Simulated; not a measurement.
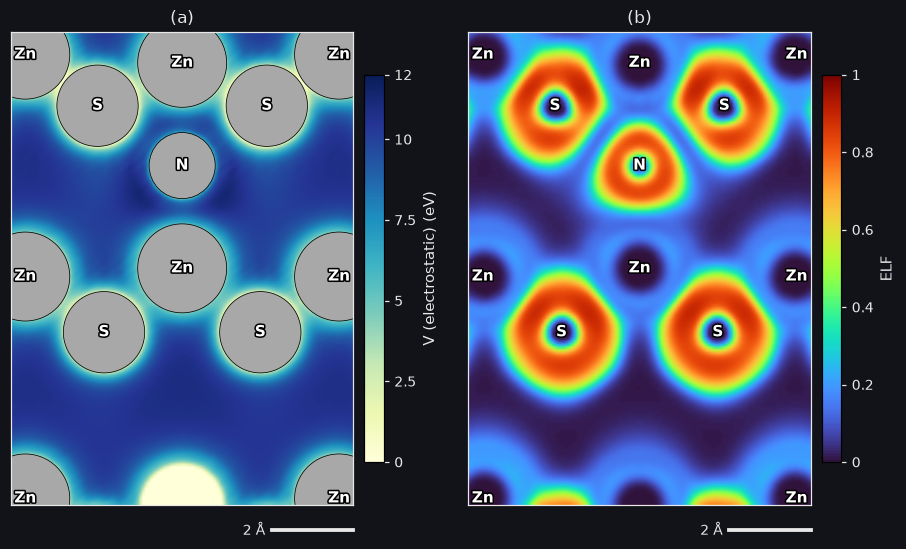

Figure 1: Zn8S8N (cell charge −2, with a compensating background) (cell with a defect). (a) electrostatic potential (local pseudopotential plus Hartree) felt by an electron; (b) ELF on the (11̄0) plane of the calculation cell. Grey discs cover the atomic cores in the potential map.

Spin-polarised.

All numbers below come from an electronic-structure code, DFT PBE, scalar-relativistic, plane waves, PAW.

Core electrons are frozen (PAW), and the valence fields are smoothed inside the atomic spheres.

> Interpret the plot.

The section cuts through Zn, S and N sites. Zn–S (2.17 Å): the ELF peaks at about 0.90 in the valence shell of S, 0.8 Å from its nucleus, and is about 0.60 at the midpoint. Zn–N (2.52 Å): the ELF peaks at about 0.85 in the valence shell of N, 0.7 Å from its nucleus, and drops to about 0.15 between the two atoms; no localised pair shows between them. Zn–S (2.33 Å): the ELF peaks at about 0.90 in the valence shell of S, 0.8 Å from its nucleus, and is about 0.55 at the midpoint. Zn–S (2.48 Å): the ELF peaks at about 0.90 in the valence shell of S, 0.8 Å from its nucleus, and is about 0.55 at the midpoint. Outside the cores the potential energy rises away from the atoms and is highest about 1.3 Å from the nearest atoms; its zero is arbitrary.

> Does the calculation give a band gap?

It has no gap at the Fermi level at this level of theory.

The PBE relaxation behind this (17 atoms in its input) took 33 s on 4 threads of Arm Neoverse V1, with a peak memory of 0.95 GiB. Launch command: `dft run input.yaml --threads 4 --pin off --max-ram 8192MiB --backend cpu --events-out ev --progress --plain --runs-dir out`. The host was shared, and the program was a development build.
